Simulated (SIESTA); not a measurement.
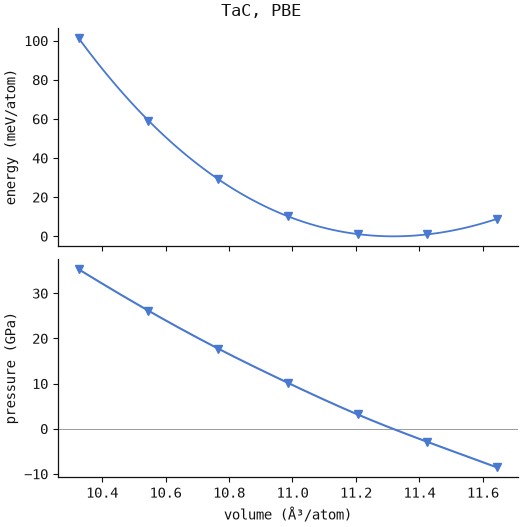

The figure shows the energy and pressure against volume for TaC, space group Fm-3m (No. 225).

Cell as given: a = 3.144 Å, b = 3.144 Å, c = 3.144 Å, α = 60.00°, β = 60.00°, γ = 60.00°; 2 atoms.

Calculation (SIESTA 5.4.2): DFT in numerical atomic orbitals with pseudopotentials, no spin polarisation; energies at scaled volumes of the given cell, shape and fractions fixed, counted from the fit's minimum, third-order Birch-Murnaghan fit. Level: PBE.

- k mesh: 10×10×10
- occupations: Fermi–Dirac
- smearing width: 0.05 eV
- potentials: PseudoDojo 0.4 standard NC
- program settings: basis DZP, mesh cutoff 800 Ry

The numbers behind the figure:

```
volume (Å³/atom)  energy (meV/atom)  pressure (GPa)
           10.33                101           35.31
           10.55                 59           26.15
           10.77                 29           17.75
           10.99                 10           10.17
           11.21                  1            3.17
           11.42                  1           -2.90
           11.64                  9           -8.56
```

Limits of the calculation: short basis over semicore shells.

Cost: the PBE equation of state behind this (2 atoms in its input) needed 11 min on one thread of Arm Neoverse V1. The host was shared, so the time is rough.
